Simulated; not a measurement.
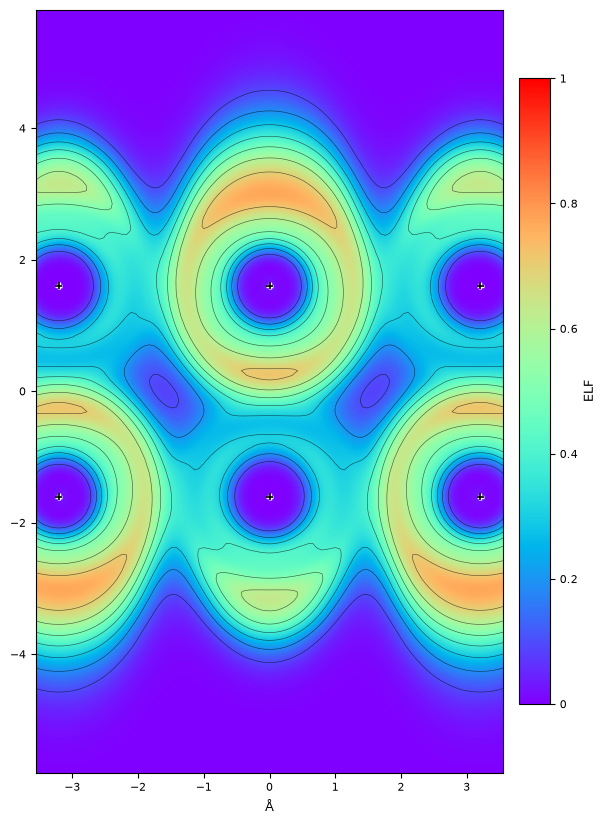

The electron localisation function on a plane through atoms (crosses mark nuclei in the plane).

These are results of DFT PBE, scalar-relativistic, plane waves, PAW, not measurements.

Candidates:
A. SnTe (slab), a = 4.53 Å, b = 4.53 Å, c = 18.21 Å, α = 90.00°, β = 90.00°, γ = 90.00°. Not relaxed (largest force component 0.8 eV/Å).
B. SiO₂, a = 5.02 Å, b = 5.02 Å, c = 5.51 Å, α = 90.00°, β = 90.00°, γ = 120.00°. Space group P3₁21.

Which system is this?

Answer. Candidate A: SnTe on the (11̄0) plane of the calculation cell, a cut from vacuum to vacuum, which holds Sn and Te. Sn–Te (3.21 Å): the ELF peaks at about 0.65 in the valence shell of Te, 1.3 Å from its nucleus, and drops to about 0.35 between the two atoms.

Time and hardware: of two timed runs behind this, the shorter needed 16 s of wall time and the longer 19 s, on 1 to 4 threads of Arm Neoverse V2 or Intel Xeon Platinum 8488C (Sapphire Rapids). Shared hosts; development build.
